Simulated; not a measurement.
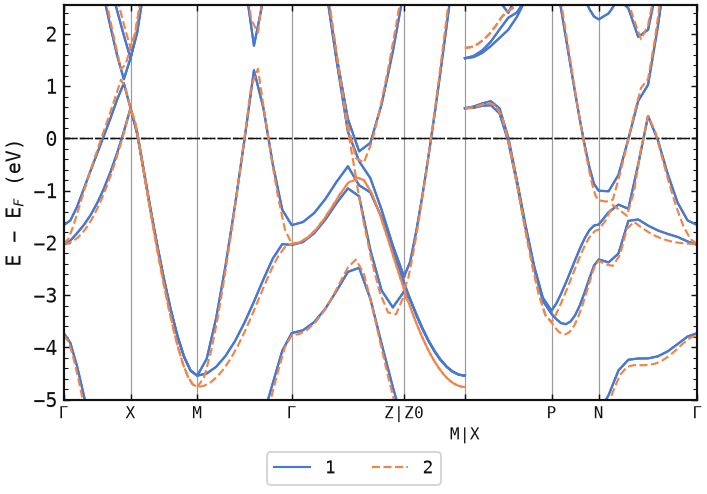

Band structures of Sn, space group I4_1/amd, 2 atoms in the cell, by two methods on the same cell. Each is counted from its own Fermi level.

> Which curve is which? The methods: r2SCAN, PBE+SOC.

1 is PBE+SOC; 2 is r2SCAN. PBE+SOC gives a metal and r2SCAN gives a metal. Spin-orbit coupling splits levels that are degenerate without it.

Settings. PBE+SOC: DFT PBE, spin-orbit coupling, plane waves, PAW, 14×14×14 k mesh, 420 eV cutoff, Gaussian smearing of 0.1 eV. r2SCAN: DFT r2SCAN, scalar-relativistic, plane waves, PAW, no spin polarisation, 14×14×14 k mesh, 500 eV cutoff.

Cost: of two timed runs behind this (inputs of 2 atoms), the shorter took 94 s of wall time and the longer 2.2 min, on one thread of AMD EPYC 7R43 (Zen 3). The hosts were shared, so the times are rough. The program was a development build.
